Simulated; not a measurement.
Sn4HO: geometry relaxation (part 1 of 2)

Sn4HO (slab, 6 atoms in the cell), computed with DFT PBEsol, scalar-relativistic, plane waves, PAW, no spin polarisation.

The structure derives from an entry of the Crystallography Open Database. The input holds or restrains some coordinates. It belongs to a series of runs on one base structure; here: OH put at a hollow Sn-Sn-Sn site.

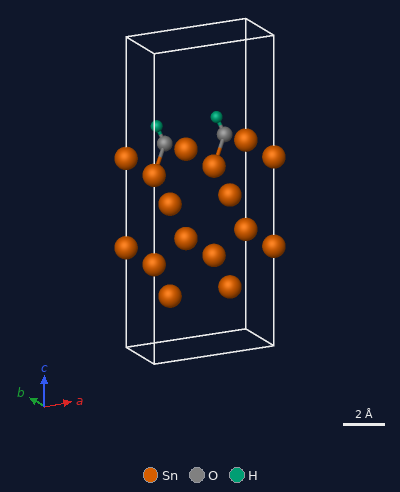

The starting structure (ball-and-stick view of the 2 × 1 repeat of the cell, with the vacuum cut short, seen slightly off an axis; bonded neighbours outside the cell are drawn too). An atom can appear more than once, as a periodic image.

Key numbers

| quantity | value |
| --- | --- |
| outcome | converged under the restraints of the input |
| electrons treated | 63 |
| free energy | −24374.7301 eV |
| work function, top face | 3.93 eV |
| work function, bottom face | 4.10 eV |
| Fermi energy | 1.532 eV |
| gap on the k-point mesh | none (metallic) |
| final volume | 309.97 Å³ |
| work function (upper face) | 3.93 eV |
| largest force (length of the vector) at the end, held atoms and coordinates included | 0.150 eV/Å |
| hardware | 2 threads of Arm Neoverse V2, 24 GiB of memory available, shared host |
| wall time | 7.4 min (CPU time 15 min) |
| peak memory | 0.71 GiB |

Remarks

The program warns: the exchange-correlation potential is rough where the density is thin. The cell holds an odd number of electrons but the run has no spin polarisation.

Input
```yaml
crystal:
  lattice:
    - [3.4135078666, 0.0, 0.0]
    - [0.3483379104, 3.3956879502, 0.0]
    - [0.0, 0.0, 26.7417357796]
  atoms:
    - { symbol: Sn, position: [0.5, 0.5, 0.3178552084] }
    - { symbol: Sn, position: [0.0, 0.0, 0.4033861283] }
    - { symbol: Sn, position: [0.5, 0.5, 0.494334095] }
    - { symbol: Sn, position: [0.0, 0.0, 0.5748435398] }
    - { symbol: O, position: [0.3333333333, 0.3333333333, 0.6189693217] }
    - { symbol: H, position: [0.2311181123, 0.4020080063, 0.6518766845] }
basis:
  ecutwfc: 420
kpoints:
  mp_grid: { grid: [9, 9, 1] }
hamiltonian:
  xc: pbesol
scf:
  occupations: { method: gaussian, width: 0.1 }
output:
  forces: true
  eigenvalues: true
  write_density: true
  write_potential: true
  elf: true
  volumetric_format: npy
relax:
  adjacent_minimum: "off"
  f_tol: 0.03
  max_steps: 70
  constraints: [{ sites: [0, 1] }]
efield:
  axis: 3
  dipole_correction: true
  ramp_width: 0.04
```

Run as:
```bash
dft run input.yaml --threads 2 --pin off --max-ram 5120MiB --backend cpu --events-out ev --progress --plain --runs-dir out
```

Log
```
Engine: dft, aarch64-unknown-linux-gnu
Pseudopotentials: kind: paw
Pseudopotential: Sn, paw, valence charge 14, recommended cutoff 420 eV (normal), Sn.paw
Pseudopotential: O, paw, valence charge 6, recommended cutoff 420 eV (normal), O.paw
Pseudopotential: H, paw, valence charge 1, recommended cutoff 420 eV (normal), H.paw
Functional definition: PBEsol
  exchange = pbesol_x
  correlation = pbesol_c
Crystal: 6 atoms, lattice volume = 309.969 Å³
Basis set: ecut = 420 eV, 6107 PW (Γ), exchange–correlation on 48×48×360 points (8 copies of the dense FFT grid, shifted against one another)
Bands: 38, of which v1, the nominal top of the filled ones, is band 32 counted from 1 (31 counted from 0)
Symmetry: 1 space group operations
Space group: P1 (ITA 1), of the structure as read, at distance tolerance 6.8e-5 Å
k-points: 41 of 81 (time reversal used)
Non-local potential: Sn, projectors of the file, l = 0: 2, l = 1: 2, l = 2: 2, l = 3: 2
Non-local potential: O, projectors of the file, l = 0: 2, l = 1: 2, l = 2: 1
Non-local potential: H, projectors of the file, l = 0: 2, l = 1: 1
PAW form: soft (Blöchl's): semilocal exchange-correlation on the pseudo side does not see the compensation charge
PAW frozen core: Sn, regenerated for the run's functional, and the local potential with it (the file was generated under x = pbe(κ = 0.804, μ = 0.2195149727645171), c = pbe(β = 0.06672455060314922))
PAW frozen core: O, regenerated for the run's functional, and the local potential with it (the file was generated under x = pbe(κ = 0.804, μ = 0.2195149727645171), c = pbe(β = 0.06672455060314922))
PAW one-centre angular grid: Sn, 590 points (default); XC on 64 Gauss nodes
PAW one-centre angular grid: O, 110 points (default); XC on 64 Gauss nodes
PAW one-centre angular grid: H, 110 points (default); XC on 64 Gauss nodes
Initial density: superposition of atomic densities (neutral atoms: chi_scale 0, normalization atom), corrected by the library's trained network
Initial wavefunctions: pseudopotential atomic-orbital guess
Functional: x = pbesol(κ = 0.804, μ = 0.12345679012345678), c = pbesol(β = 0.046)
SCF iter   1: F=—  HF=-24374.283958 eV  |F-HF|=—  |Δ(HF+E_count)|=         —  Δρ=3.06e-3  dr2=2.94e-1  ethr=1.77e-3  p=0.101 e·Å  D=5.91e-2 V/Å  ΔV_dip=-1.58 eV  dr2_dipole=9.55e-2  V_vac-E_F(+/−)=2.76/4.34 eV  ⟨swp⟩=7.8  Hψ=6726  notcnv=0
efield: sawtooth ramp at fractional position 0.9649 (placed from the atoms, in the widest stretch of the axis that holds none; the zero of the levels goes with the place), width 0.0400; the density the first Hamiltonian is built on has a dipole p = 0.101 e·Å; the dipole correction subtracts the counter field D = 5.91e-2 V/Å, which shifts the + side's vacuum level by -1.58 eV against the − side's; the planar-averaged density in the ramp window peaks in size at 3.3e-6 e/Å³
preconditioner: auto → LDOS  [metal: Δε(μ)=0.043 eV  Ē_g=18.163 eV  σ=0.100 eV  W_gap=0.23  n_scr=52 (ndim 8)  ℏωp=16.7 eV  f_vac=0.570  D(μ)=3.92/eV (n_scr^D=12)  β→1.0]
SCF iter   2: F=—  HF=-24374.271344 eV  |F-HF|=—  |Δ(HF+E_count)|=   1.26e-2  Δρ=1.55e-3  dr2=5.03e-2  ethr=4.67e-4  p=0.114 e·Å  D=6.67e-2 V/Å  ΔV_dip=-1.78 eV  dr2_dipole=1.71e-2  V_vac-E_F(+/−)=2.50/4.28 eV  ⟨swp⟩=2.0  Hψ=2072  notcnv=0  defer=58
SCF iter   3: F=—  HF=-24374.269028 eV  |F-HF|=—  |Δ(HF+E_count)|=   2.32e-3  Δρ=1.33e-3  dr2=1.22e-2  ethr=7.98e-5  p=0.117 e·Å  D=6.85e-2 V/Å  ΔV_dip=-1.83 eV  dr2_dipole=3.55e-3  V_vac-E_F(+/−)=2.38/4.21 eV  ⟨swp⟩=2.0  Hψ=2983  notcnv=0  defer=58
SCF iter   4: F=—  HF=-24374.266683 eV  |F-HF|=—  |Δ(HF+E_count)|=   2.35e-3  Δρ=2.52e-4  dr2=6.48e-4  ethr=1.94e-5  p=0.117 e·Å  D=6.84e-2 V/Å  ΔV_dip=-1.83 eV  dr2_dipole=2.73e-4  V_vac-E_F(+/−)=2.36/4.19 eV  ⟨swp⟩=2.0  Hψ=2846  notcnv=0  defer=58
SCF iter   5: F=—  HF=-24374.266625 eV  |F-HF|=—  |Δ(HF+E_count)|=   5.86e-5  Δρ=9.45e-5  dr2=8.01e-5  ethr=1.03e-6  p=0.116 e·Å  D=6.75e-2 V/Å  ΔV_dip=-1.80 eV  dr2_dipole=2.28e-5  V_vac-E_F(+/−)=2.37/4.18 eV  ⟨swp⟩=2.0  Hψ=2802  notcnv=0  defer=57
SCF iter   6: F=-24374.266614 eV  HF=-24374.266621 eV  |F-HF|=6.83e-6  |Δ(HF+E_count)|=   4.14e-6  Δρ=3.47e-5  dr2=9.96e-6  ethr=3.57e-8  p=0.115 e·Å  D=6.71e-2 V/Å  ΔV_dip=-1.79 eV  dr2_dipole=1.63e-6  V_vac-E_F(+/−)=2.38/4.17 eV  ⟨swp⟩=20.6  Hψ=17526  notcnv=0
SCF 1 converged in 6 iterations: F = -24374.266614 eV  dr2 = 9.96e-6
  greatest PAW one-centre occupation: 0.993 electrons in one spin orbital (limit 2), on the Sn atom at site 3 (counted from 0), in its partial waves of l = 2
relax step   1: F+E_penalty+E_count = -24374.26661373 eV  Δ(F+E_penalty+E_count) = +0.000e0 eV  max|allowed force component| = 8.843e-1 eV/Å  Δτ_max = 0.0000 Å  (6 SCF iters, dr2 threshold 2.25e-5 eV, accepted)
Initial density: handed on by an earlier stage of this run
Initial wavefunctions: those handed on with the density
iter 1 solved again at ethr=6.73e-4 eV; its pass at ethr=3.10e-3 eV (dr2=4.24e-1 eV) is discarded
SCF iter   1: F=—  HF=-24374.519947 eV  |F-HF|=—  |Δ(HF+E_count)|=         —  Δρ=1.27e-2  dr2=4.23e-1  ethr=6.73e-4  p=0.115 e·Å  D=6.70e-2 V/Å  ΔV_dip=-1.79 eV  dr2_dipole=1.13e-1  V_vac-E_F(+/−)=2.41/4.20 eV  ⟨swp⟩=1.1  Hψ=7377  notcnv=0  defer=53
efield: sawtooth ramp at fractional position 0.9649 (handed on by an earlier solve), width 0.0400; the density the first Hamiltonian is built on has a dipole p = 0.115 e·Å; the dipole correction subtracts the counter field D = 6.70e-2 V/Å, which shifts the + side's vacuum level by -1.79 eV against the − side's; the planar-averaged density in the ramp window peaks in size at 1.1e-6 e/Å³
preconditioner: auto → LDOS  [metal: Δε(μ)=0.077 eV  Ē_g=18.092 eV  σ=0.100 eV  W_gap=0.41  n_scr=52 (ndim 8)  ℏωp=16.7 eV  f_vac=0.567  D(μ)=3.03/eV (n_scr^D=10)  β→1.0]
SCF iter   2: F=—  HF=-24374.465448 eV  |F-HF|=—  |Δ(HF+E_count)|=   5.45e-2  Δρ=4.59e-3  dr2=8.01e-2  ethr=6.71e-4  p=0.087 e·Å  D=5.09e-2 V/Å  ΔV_dip=-1.36 eV  dr2_dipole=6.29e-3  V_vac-E_F(+/−)=2.81/4.17 eV  ⟨swp⟩=2.7  Hψ=2749  notcnv=0  defer=55
SCF iter   3: F=—  HF=-24374.448883 eV  |F-HF|=—  |Δ(HF+E_count)|=   1.66e-2  Δρ=1.01e-3  dr2=7.37e-3  ethr=1.27e-4  p=0.098 e·Å  D=5.74e-2 V/Å  ΔV_dip=-1.54 eV  dr2_dipole=2.19e-3  V_vac-E_F(+/−)=2.61/4.15 eV  ⟨swp⟩=2.1  Hψ=2440  notcnv=0  defer=61
SCF iter   4: F=—  HF=-24374.448196 eV  |F-HF|=—  |Δ(HF+E_count)|=   6.87e-4  Δρ=4.38e-4  dr2=8.11e-4  ethr=1.17e-5  p=0.093 e·Å  D=5.43e-2 V/Å  ΔV_dip=-1.45 eV  dr2_dipole=2.20e-4  V_vac-E_F(+/−)=2.68/4.14 eV  ⟨swp⟩=2.2  Hψ=2921  notcnv=0  defer=61
SCF iter   5: F=—  HF=-24374.448064 eV  |F-HF|=—  |Δ(HF+E_count)|=   1.32e-4  Δρ=8.25e-5  dr2=5.49e-5  ethr=1.29e-6  p=0.092 e·Å  D=5.34e-2 V/Å  ΔV_dip=-1.43 eV  dr2_dipole=7.18e-6  V_vac-E_F(+/−)=2.70/4.13 eV  ⟨swp⟩=2.0  Hψ=2821  notcnv=0  defer=61
SCF iter   6: F=-24374.448072 eV  HF=-24374.448071 eV  |F-HF|=7.73e-7  |Δ(HF+E_count)|=   6.75e-6  Δρ=2.46e-5  dr2=3.82e-6  ethr=7.76e-8  p=0.091 e·Å  D=5.30e-2 V/Å  ΔV_dip=-1.42 eV  dr2_dipole=2.66e-7  V_vac-E_F(+/−)=2.71/4.13 eV  ⟨swp⟩=20.4  Hψ=17551  notcnv=0
SCF 2 converged in 6 iterations: F = -24374.448072 eV  dr2 = 3.82e-6
relax step   2: F+E_penalty+E_count = -24374.44807153 eV  Δ(F+E_penalty+E_count) = -1.815e-1 eV  max|allowed force component| = 5.784e-1 eV/Å  Δτ_max = 0.1948 Å  (6 SCF iters, dr2 threshold 4.89e-5 eV, accepted)
[... from here on the SCF iterations and repeated set-up lines of each step are left out, up to the last step ...]
SCF 3 converged in 6 iterations: F = -24374.475383 eV  dr2 = 4.48e-6
relax step   3: F+E_penalty+E_count = -24374.47538297 eV  Δ(F+E_penalty+E_count) = -2.731e-2 eV  max|allowed force component| = 1.071e0 eV/Å  Δτ_max = 0.1947 Å  (6 SCF iters, dr2 threshold 2.09e-5 eV, accepted)
SCF 4 converged in 5 iterations: F = -24374.536012 eV  dr2 = 6.95e-5
relax step   4: F+E_penalty+E_count = -24374.53601158 eV  Δ(F+E_penalty+E_count) = -6.063e-2 eV  max|allowed force component| = 1.263e-1 eV/Å  Δτ_max = 0.2000 Å  (5 SCF iters, dr2 threshold 1.00e-4 eV, accepted)
SCF 5 converged in 9 iterations: F = -24374.587429 eV  dr2 = 5.81e-9
relax step   5: F+E_penalty+E_count = -24374.58742903 eV  Δ(F+E_penalty+E_count) = -5.142e-2 eV  max|allowed force component| = 1.129e-1 eV/Å  Δτ_max = 0.1952 Å  (9 SCF iters, dr2 threshold 9.97e-7 eV, accepted)
SCF 6 converged in 8 iterations: F = -24374.632670 eV  dr2 = 2.17e-8
relax step   6: F+E_penalty+E_count = -24374.63267016 eV  Δ(F+E_penalty+E_count) = -4.524e-2 eV  max|allowed force component| = 3.028e-1 eV/Å  Δτ_max = 0.1919 Å  (8 SCF iters, accepted)
SCF 7 converged in 5 iterations: F = -24374.664553 eV  dr2 = 1.22e-5
relax step   7: F+E_penalty+E_count = -24374.66455321 eV  Δ(F+E_penalty+E_count) = -3.188e-2 eV  max|allowed force component| = 5.080e-1 eV/Å  Δτ_max = 0.1949 Å  (5 SCF iters, dr2 threshold 7.32e-5 eV, accepted)
SCF 8 converged in 5 iterations: F = -24374.691884 eV  dr2 = 3.82e-5
relax step   8: F+E_penalty+E_count = -24374.69188410 eV  Δ(F+E_penalty+E_count) = -2.733e-2 eV  max|allowed force component| = 2.175e-1 eV/Å  Δτ_max = 0.2000 Å  (5 SCF iters, dr2 threshold 1.00e-4 eV, accepted)
SCF 9 converged in 9 iterations: F = -24374.708009 eV  dr2 = 5.68e-9
relax step   9: F+E_penalty+E_count = -24374.70800856 eV  Δ(F+E_penalty+E_count) = -1.612e-2 eV  max|allowed force component| = 1.656e-1 eV/Å  Δτ_max = 0.1913 Å  (9 SCF iters, dr2 threshold 8.67e-6 eV, accepted)
SCF 10 converged in 9 iterations: F = -24374.703707 eV  dr2 = 5.69e-9
relax step  10: F+E_penalty+E_count = -24374.70370726 eV  Δ(F+E_penalty+E_count) = +4.301e-3 eV  max|allowed force component| = 4.495e-1 eV/Å  Δτ_max = 0.1975 Å  (9 SCF iters, dr2 threshold 5.03e-6 eV, rejected (line search))
SCF 11 converged in 10 iterations: F = -24374.715235 eV  dr2 = 6.29e-10
relax step  11: F+E_penalty+E_count = -24374.71523495 eV  Δ(F+E_penalty+E_count) = -7.226e-3 eV  max|allowed force component| = 5.884e-2 eV/Å  Δτ_max = 0.0966 Å  (10 SCF iters, accepted)
SCF 12 converged in 9 iterations: F = -24374.720273 eV  dr2 = 1.53e-9
relax step  12: F+E_penalty+E_count = -24374.72027261 eV  Δ(F+E_penalty+E_count) = -5.038e-3 eV  max|allowed force component| = 1.919e-2 eV/Å  Δτ_max = 0.0953 Å  (9 SCF iters, accepted)
SCF 13 converged in 10 iterations: F = -24374.725627 eV  dr2 = 4.42e-10
relax step  13: F+E_penalty+E_count = -24374.72562746 eV  Δ(F+E_penalty+E_count) = -5.355e-3 eV  max|allowed force component| = 3.174e-2 eV/Å  Δτ_max = 0.1463 Å  (10 SCF iters, accepted)
SCF 14 converged in 10 iterations: F = -24374.729032 eV  dr2 = 3.80e-10
relax step  14: F+E_penalty+E_count = -24374.72903208 eV  Δ(F+E_penalty+E_count) = -3.405e-3 eV  max|allowed force component| = 5.489e-2 eV/Å  Δτ_max = 0.1933 Å  (10 SCF iters, accepted)
SCF 15 converged in 8 iterations: F = -24374.730053 eV  dr2 = 2.36e-9
relax step  15: F+E_penalty+E_count = -24374.73005343 eV  Δ(F+E_penalty+E_count) = -1.021e-3 eV  max|allowed force component| = 2.369e-2 eV/Å  Δτ_max = 0.0493 Å  (8 SCF iters, dr2 threshold 3.01e-6 eV, accepted)
iter 1 solved again at ethr=4.64e-12 eV; its pass at ethr=3.10e-3 eV (dr2=2.92e-9 eV) is discarded
SCF iter   1: F=—  HF=-24374.730073 eV  |F-HF|=—  |Δ(HF+E_count)|=         —  Δρ=7.19e-7  dr2=2.95e-9  ethr=4.64e-12  p=0.011 e·Å  D=6.29e-3 V/Å  ΔV_dip=-0.17 eV  dr2_dipole=2.02e-12  V_vac-E_F(+/−)=3.93/4.10 eV  ⟨swp⟩=2.0  Hψ=4226  notcnv=0
efield: sawtooth ramp at fractional position 0.9649 (handed on by an earlier solve), width 0.0400; the density the first Hamiltonian is built on has a dipole p = 0.011 e·Å; the dipole correction subtracts the counter field D = 6.29e-3 V/Å, which shifts the + side's vacuum level by -0.17 eV against the − side's; the planar-averaged density in the ramp window peaks in size at 1.7e-6 e/Å³
preconditioner: auto → LDOS  [metal: Δε(μ)=0.005 eV  Ē_g=18.245 eV  σ=0.100 eV  W_gap=0.03  n_scr=52 (ndim 8)  ℏωp=16.7 eV  f_vac=0.560  D(μ)=3.89/eV (n_scr^D=12)  β→1.0]
SCF iter   2: F=-24374.730053 eV  HF=-24374.730053 eV  |F-HF|=2.80e-9  |Δ(HF+E_count)|=   1.95e-5  Δρ=4.77e-7  dr2=7.06e-10  ethr=4.64e-12  p=0.011 e·Å  D=6.29e-3 V/Å  ΔV_dip=-0.17 eV  dr2_dipole=2.25e-12  V_vac-E_F(+/−)=3.93/4.10 eV  ⟨swp⟩=10.2  Hψ=10476  notcnv=0
SCF 16 converged in 2 iterations: F = -24374.730053 eV  dr2 = 7.06e-10
relax step  16: F+E_penalty+E_count = -24374.73005343 eV  Δ(F+E_penalty+E_count) = -1.375e-9 eV  max|allowed force component| = 2.365e-2 eV/Å  Δτ_max = 0.0000 Å  (2 SCF iters, accepted)
```

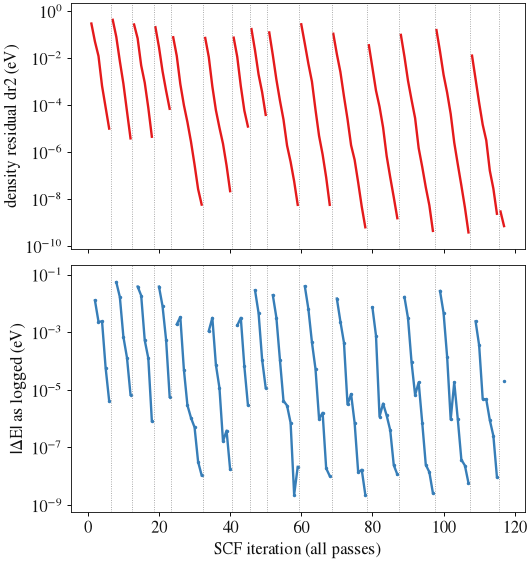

Convergence of the self-consistent field: density residual dr2 and size of the energy change against the SCF iteration. The dotted lines part the SCF passes of the relaxation: geometry steps, rejected trials and re-solves on a re-selected basis. The 16 passes take 2 to 10 iterations each, 117 in all.

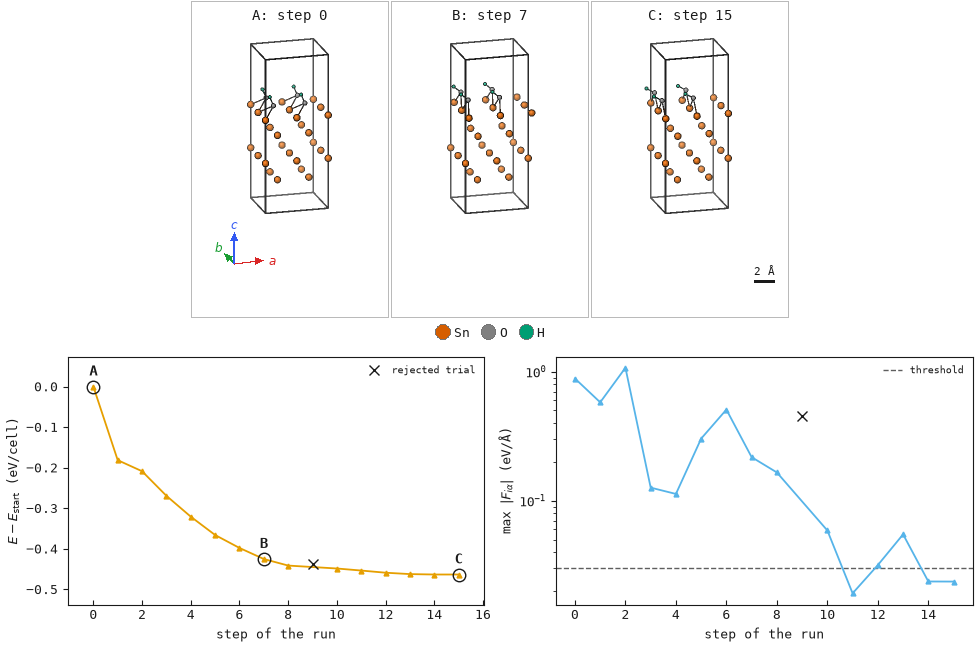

Frames of the restrained relaxation (ball-and-stick view of the 2 × 2 repeat of the cell, with the vacuum cut short, seen slightly off an axis) above the curves, on which the letters mark them (the first geometry is step 0 here and step 1 in the log).

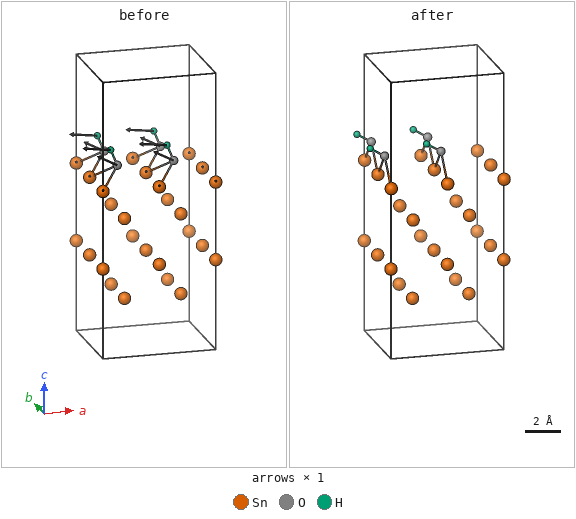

Before (left) and after (right) the restrained relaxation, at one scale (ball-and-stick view of the 2 × 2 repeat of the cell, with the vacuum cut short, seen slightly off an axis). The black arrows give the displacements, at true length. After 15 geometry steps the energy has fallen by 0.463 eV per cell of the calculation. Largest force component left free by the constraints: 0.88 eV/Å at the start, 0.024 eV/Å at the end. The line search rejected the trial step at point 9 (counted from 0) and went back. H6 moves most: 1.64 Å. Largest moves by element: H 1.64 Å, O 1.30 Å, Sn 0.18 Å. The lattice vectors keep their values. Among the contacts that change: Sn4–O5 2.709 → 2.279 Å, O5–H6 0.967 → 0.983 Å. Among the angles that change: Sn4–O5–H6 94.7° → 110.3°, Sn4–O5–H6 116.7° → 108.6°, Sn4–O5–Sn4 90.4° → 97.1°. (Atoms are counted from 1 in the order of the input.)
